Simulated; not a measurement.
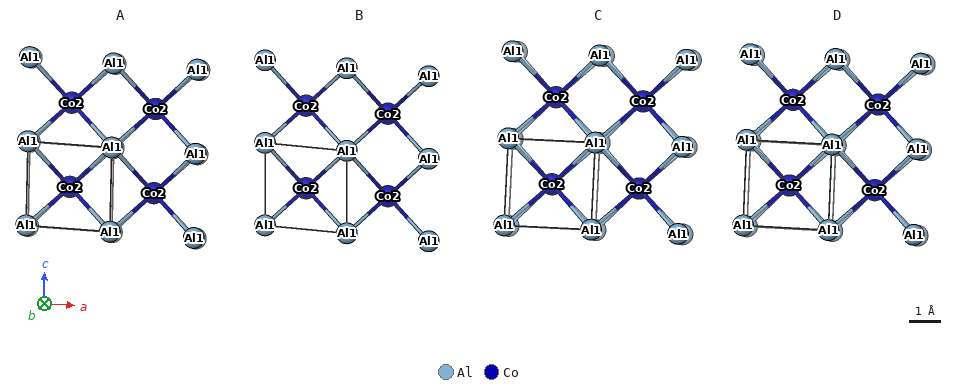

4 geometries from one relaxation of solid AlCo (set up in P1), in shuffled order. Style: ball-and-stick. Shown: the cell of the calculation, repeated 2 × 1 × 2 with one cell outlined, along the b axis.

Case: cell sheared at random, sigma 0.06, atoms nudged by 0.01 Å; relaxed back.

Level of theory: DFT PBEsol, scalar-relativistic, plane waves, PAW. Settings: plane-wave cutoff 420 eV; k-point mesh 12 × 12 × 12; occupations gaussian; smearing width 0.15 eV; no spin polarisation; cell and atoms relaxed; force threshold 0.01 eV/Å; at most 80 steps.

> Put them in the order of the run, from the start to the converged end.

B, A, D, C. They are steps 0, 1, 2, 9, at +0.364 eV per cell of the calculation, +0.134 eV per cell of the calculation, +25.0 meV per cell of the calculation relative to the last. The energy falls by 0.364 eV per cell of the calculation in 6 accepted moves (9 points after the start). Largest force component: 0.038 eV/Å at the start, under 0.0001 eV/Å at the end. Pressure: 8.44 GPa at the start and 0.00 GPa at the end. The SCF was repeated 3 times at an unchanged geometry on a basis and grid sized afresh for the cell, which shifted the energy by 9.8 meV per cell of the calculation at most. The largest moves relative to the cell, 0.004 Å, are those of Al1 and Co2. Al1 goes along [3 −3 −2]. Largest moves by element: Al 0.004 Å, Co 0.004 Å. The volume changes by +1.4 %, with a 2.679 → 2.823 Å (+5.4 %), b 3.132 → 2.823 Å (−9.9 %), c 2.672 → 2.823 Å (+5.6 %), α 89.4° → 90.0°, β 95.6° → 90.0°, γ 96.5° → 90.0°. Near-neighbour distances that change, for instance: Al1–Co2 2.635 → 2.445 Å, Al1–Co2 (another image) 2.295 → 2.445 Å, Al1–Co2 (another image) 2.479 → 2.445 Å, Al1–Co2 (another image) 2.420 → 2.445 Å. Within 0.06 Å the space group is P-1 at the start and Pm-3m at the end; at a tighter tolerance it can be lower. Cost: 2.4 min on 2 threads of Intel(R) Xeon(R) Platinum 8259CL CPU @ 2.50GHz (Skylake/Cascade Lake), with other jobs on the host, peak memory 0.73 GiB.

Limits of the set-up: an element that often carries a moment was run without spin polarisation.
